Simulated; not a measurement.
# Calculations on C

**1. Relaxation**

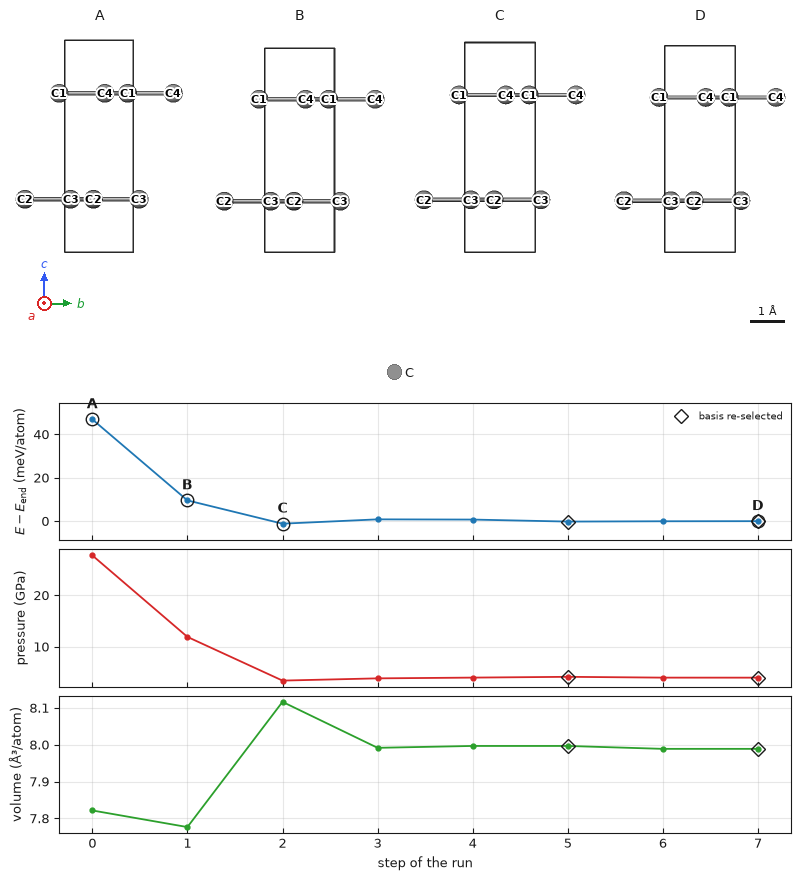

Frames of a relaxation of a crystal of C (set up in Fmmm), marked on the history of the run. A ball-and-stick model of the cell of the calculation, seen along the a axis.

Case: relaxed at 4 GPa.

These are results of DFT LDA, scalar-relativistic, plane waves, PAW, not measurements. (plane-wave cutoff 420 eV; k-point mesh 18 × 18 × 6; occupations gaussian; smearing width 0.1 eV; target pressure 4 GPa; no spin polarisation; cell and atoms relaxed; force threshold 0.008 eV/Å; at most 50 steps)

**What happens along the run?**

The energy falls by 46.9 meV per atom in 5 accepted moves (7 points after the start). With the target pressure of 4 GPa, the enthalpy E + pV changes by −42.7 meV per atom. Largest force component: 0.0028 eV/Å at the start, under 0.0001 eV/Å at the end. The pressure goes from 27.76 to 3.99 GPa. At 2 points the geometry stayed and the basis and grid were re-selected for the new cell (energy shift of 0.9 meV per atom at most each time). No atom moves by more than 0.005 Å relative to the cell. The drawn cell changes as follows: a = b 2.380 → 2.437 Å (+2.4 %), c 6.375 → 6.211 Å (−2.6 %); the volume changes by +2.1 %. Among the contacts that change: C1–C4 1.374 → 1.407 Å. The space group stays Fmmm (No. 69). The run took 64 s on 1 thread of Oxide Virtual Turin-like Processor (Zen 5), on a shared host, peak memory 0.46 GiB. Energy changes below include the shifts from bases selected anew. From step 0 to 1: volume −0.6 %, energy −37.3 meV per atom. From step 1 to 2: volume +4.4 %, energy −10.7 meV per atom. From step 2 to 7: volume −1.6 %, energy +1.2 meV per atom.

Limits of the set-up: without a dispersion correction the spacing of layers or molecules that only dispersion holds together is unreliable.

**2. Relaxation**

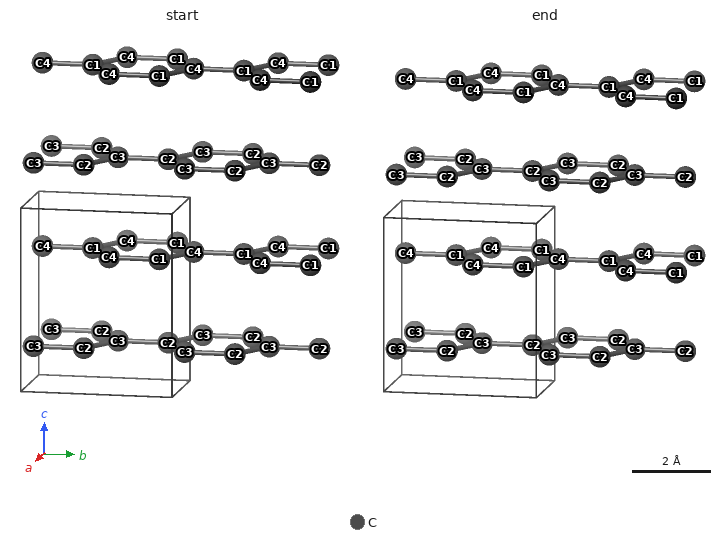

The structure of a crystal of C (set up in Fmmm) before (left) and after (right) a relaxation, at one scale.

A ball-and-stick model of the conventional cell (2 times the calculation's cell), repeated 1 × 2 × 2 with one cell outlined, seen slightly off an axis. Lengths and directions refer to the drawn axes.

Case: relaxed at 90 GPa.

The calculation used DFT LDA, scalar-relativistic, plane waves, PAW.

Input file:
```yaml
crystal:
  lattice:
    - [1.162943386, -2.0004295031, 0.0]
    - [1.162943386, 2.0004295031, 0.0]
    - [0.0, 0.0, 4.8455936287]
  atoms:
    - { symbol: C, position: [0.0838532653, 0.9161467347, 0.75] }
    - { symbol: C, position: [0.5838532653, 0.4161467347, 0.25] }
    - { symbol: C, position: [0.9161467347, 0.0838532653, 0.25] }
    - { symbol: C, position: [0.4161467347, 0.5838532653, 0.75] }
basis:
  ecutwfc: 420
kpoints:
  mp_grid: { grid: [20, 20, 10] }
hamiltonian:
  xc: lda
scf:
  occupations: { method: gaussian, width: 0.1 }
output:
  forces: true
  stress: true
  eigenvalues: true
relax:
  adjacent_minimum: "off"
  f_tol: 0.008
  max_steps: 50
  cell: { stress_tol: 0.08, p_target: 90.0 }
```

Command:
```bash
dft run input.yaml --threads 1 --pin off --max-ram 2560MiB --backend cpu --events-out ev --progress --plain --runs-dir out
```

> Describe what moved and what it gained.

The atoms keep their places relative to the cell (all moves are under 0.005 Å). Cell: a 2.326 → 2.359 Å (+1.4 %), b 4.001 → 4.044 Å (+1.1 %), c 4.846 → 4.602 Å (−5.0 %). Volume −2.7 %. Near-neighbour distances that change, for instance: C1–C4 1.343 → 1.362 Å, C1–C4 (another image) 1.329 → 1.341 Å. The space group stays Fmmm (No. 69). The energy rises by 48.8 meV per atom in 6 accepted moves (8 points after the start). With the target pressure of 90 GPa, the enthalpy E + pV changes by −35.2 meV per atom. The largest force component goes from 0.0051 to 0.00011 eV/Å. Pressure: 99.30 GPa at the start and 89.98 GPa at the end. The SCF was repeated twice at an unchanged geometry on a basis and grid sized afresh for the cell, which shifted the energy by 0.9 meV per atom at most. Cost: 72 s on 1 thread of Oxide Virtual Turin-like Processor (Zen 5), with other jobs on the host, peak memory 0.52 GiB.

Limits of the set-up: without a dispersion correction the spacing of layers or molecules that only dispersion holds together is unreliable.

**3. A change**

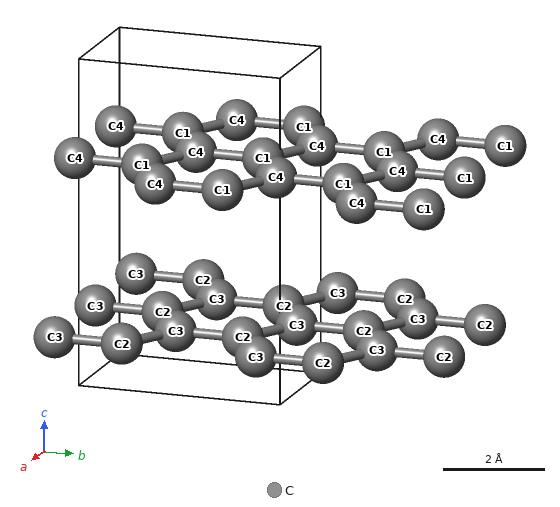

Reference structure: crystalline C. Style: ball-and-stick. Shown: the conventional cell (2 times the calculation's cell), repeated 2 × 2 × 1 with one cell outlined, slightly off an axis. Lengths and directions refer to the drawn axes.

These are results of DFT LDA, scalar-relativistic, plane waves, PAW, not measurements. Settings: plane-wave cutoff 420 eV; occupations gaussian; smearing width 0.1 eV; no spin polarisation. The k-mesh is chosen for each cell (18×18×6, 20×20×8).

Now this is done to it. The crystal is put under a hydrostatic pressure of 50 GPa. Cell and atoms are relaxed at that pressure.

Question: What is the effect?

Answer: It costs 253 meV per atom. (The two runs use different k-meshes.) The pressure goes from 0.0 to 50.0 GPa. The volume changes by −30.0 %, with a 2.446 → 2.389 Å (−2.3 %), b 4.233 → 4.109 Å (−2.9 %), c 6.735 → 4.977 Å (−26.1 %). The atoms keep their places relative to the cell (all moves are under 0.005 Å). Some distances before and after: C–C 1.412 → 1.365 to 1.379 Å. The space group stays Fmmm (No. 69).

The changed structure in the same view:

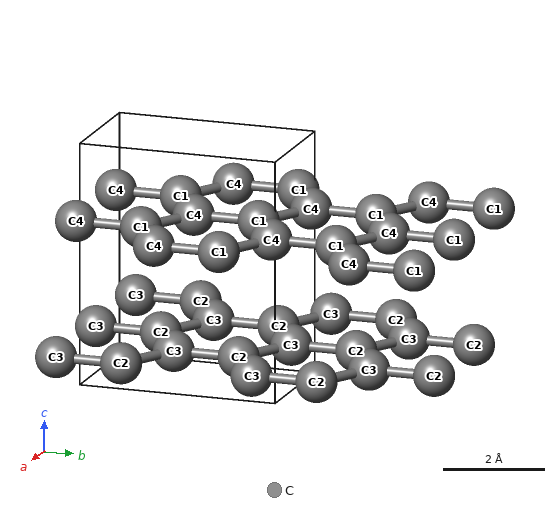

Limits of the set-up: without a dispersion correction the spacing of layers or molecules that only dispersion holds together is unreliable.
